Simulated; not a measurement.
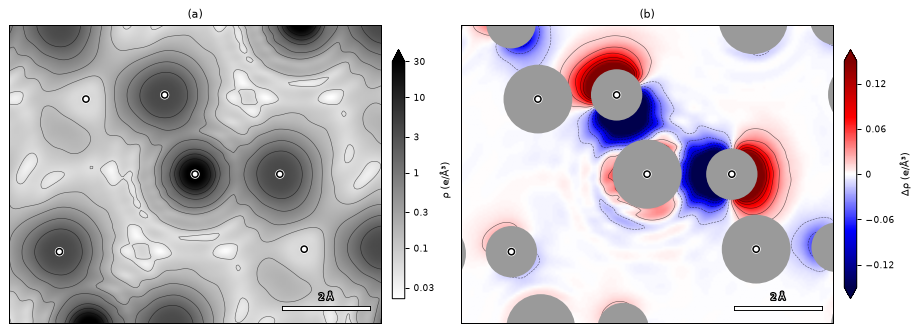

A point defect in AlGaN2, in a 64-site supercell (relaxed): (a) valence pseudo-density and (b) its difference from the perfect crystal, on a plane through the defect site (centre) and two of its neighbours; periodic copies of the defect may show near the edges. Circles mark nuclei; grey discs cover the cores in (b).

Host space group P-4m2; k mesh 2×2×2, Gaussian smearing of 0.05 eV; spin-polarised. The host cell comes from a database of computed structures, not from a measurement. Periodic copies of the defect are only 8.9 Å apart, so its states may overlap. The defect started at one place with small seeded moments; other sites and spin states weren't tried.

All numbers below come from DFT PBE, scalar-relativistic, plane waves, PAW.

Which defect is it: a nitrogen vacancy, Zn on a gallium site or an aluminium vacancy?

Zn on a gallium site: the site holds an atom whose density differs from that of its host twins. Counted by group (filled d shells left out), the cell holds 1 valence electron fewer than the perfect one, and no moment. The electron count is odd, yet no moment remains: both spins share partly filled bands (by smearing, or filled at some k-points only), which isn't shown to be the ground state.

Run times: 4.5 min (neutral defect) and 10 s (perfect supercell), on 8 threads of Arm Neoverse N1, with other jobs on the host.
